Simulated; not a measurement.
System: MoSi$_{2}$, space group I4/mmm (No. 139), 3 atoms in the primitive cell, volume scaled by a factor 1.04.

Space group I4/mmm (No. 139). a = 3.242 Å, b = 3.242 Å, c = 7.964 Å, α = 90.00°, β = 90.00°, γ = 90.00°
```json
{"atom": "Mo", "site": "2a", "symmetry": "4/mmm", "x": "0.0000", "y": "0.0000", "z": "0.0000"}
{"atom": "Si", "site": "4e", "symmetry": "4mm", "x": "0.5000", "y": "0.5000", "z": "0.1670"}
```

Level of theory: LDA, all-electron LAPW, collinear spin, ferromagnetic start that ends with little or no moment, no spin-orbit coupling, 12×12×12 k mesh in the self-consistent step, Gaussian smearing of 0.025 eV.

What will the band structure and density of states look like? The path is Γ–X–Y–Σ–Γ–Z–Σ1–N.

A metal: 2 bands cross the Fermi level along this path. Bands cross the Fermi level on Γ–X, Σ–Γ, Γ–Z and Z–Σ1, and not on X–Y, Y–Σ and Σ1–N. At Γ the nearest levels lie 2.59 eV below and 0.35 eV above the Fermi level. The density of states at the Fermi level is about 0.32 per eV and cell (mean within 0.25 eV), or 0.11 per atom.

The density of states comes from the program's own step for it, whose mesh and broadening can differ from those of the self-consistent step. The cell is at −13 GPa in this functional. Bands are joined in order of energy, so crossings between the computed points show as kinks or gaps. In reduced coordinates of the cell that was run, X is (0, 0, 0.5), Y is (−0.083, 0.083, 0.5), Σ is (−0.291, 0.291, 0.291), Z is (0.5, 0.5, −0.5), Σ1 is (0.291, 0.709, −0.291) and N is (0, 0.5, 0).

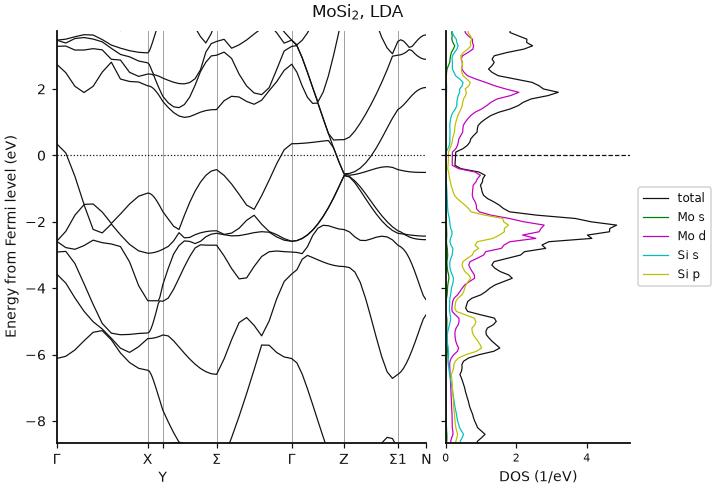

Band structure and density of states. Energies are counted from the Fermi level. The path runs straight from each named point to the next. The partial curves are projected on atomic shells.

Cost: the run behind this (3 atoms in its input) took 82 s on 2 threads of Arm Neoverse V1, with a peak memory of 0.94 GiB. Launch command: `dft run input.yaml --threads 2 --pin off --max-ram 6144MiB --backend cpu --events-out ev --progress --plain --runs-dir out`. The host was shared, and the program was a development build.
